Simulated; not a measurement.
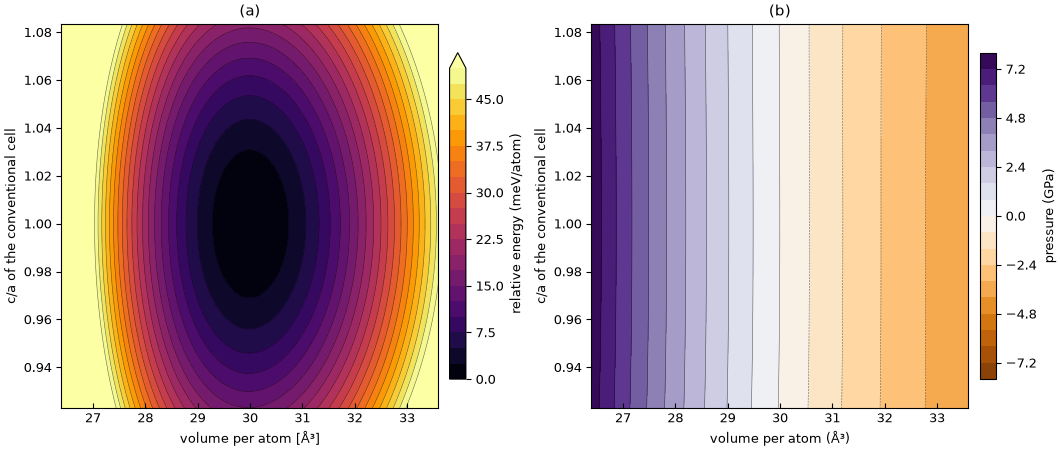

GaSb (F-43m, No. 216; 2 atoms in the cell). The energy is mapped over volume and the cell's shape. Coordinates scanned: (1) volume per atom; (2) c/a of the conventional cell. Nothing is relaxed (symmetry fixes all fractional coordinates). The scan uses a 7 × 7 grid. Points are written as (first, second). Energies: meV/atom, counted from the lowest grid point. 22 points of the grid have a gap on the k-mesh. The calculation used DFT PBE, scalar-relativistic, plane waves, PAW. Settings: cutoff 420 eV, k-mesh 14×14×14, gaussian smearing 0.15 eV, no spin polarisation.

Panel (a) is the energy and panel (b) the computed pressure on the same grid.

In the figure: filled contours, one colour for all values above the top of the scale. Between grid points the surface is interpolated.

**How does the pressure vary over the map, and what is it at the lowest grid point?**

It runs from −3.8 GPa at (33.6 Å³, 0.923) to 7.8 GPa at (26.4 Å³, 1.000). At the lowest grid point, (30.0 Å³, 1.000), it is 0.0 GPa. The pressure is minus the slope of the energy with volume, so it vanishes at the true minimum, which need not be a grid point.

```
c/a of the conventional cell ↓, volume per atom →  26.4  27.6  28.8  30.0  31.2  32.4  33.6
                                            1.083   7.7   4.5   2.0   0.0  −1.6  −2.8  −3.8
                                            1.055   7.7   4.5   2.0   0.0  −1.6  −2.9  −3.8
                                            1.027   7.7   4.5   2.0   0.0  −1.6  −2.9  −3.8
                                            1.000   7.8   4.5   2.0   0.0  −1.6  −2.9  −3.8
                                            0.974   7.7   4.5   2.0   0.0  −1.6  −2.9  −3.8
                                            0.948   7.7   4.5   2.0   0.0  −1.6  −2.9  −3.8
                                            0.923   7.6   4.5   1.9   0.0  −1.6  −2.9  −3.8
```

PAW datasets: the set soft_1.

Run time: the run behind this (2 atoms in its input) took 8.7 min (wall time) on one thread of Intel Xeon 6975P-C (Granite Rapids). Command: `dft run input.yaml --threads 1 --pin off --max-ram 2048MiB --backend cpu --events-out ev --progress --plain --runs-dir out`. The host was shared, so the time is rough. The program was a development build.
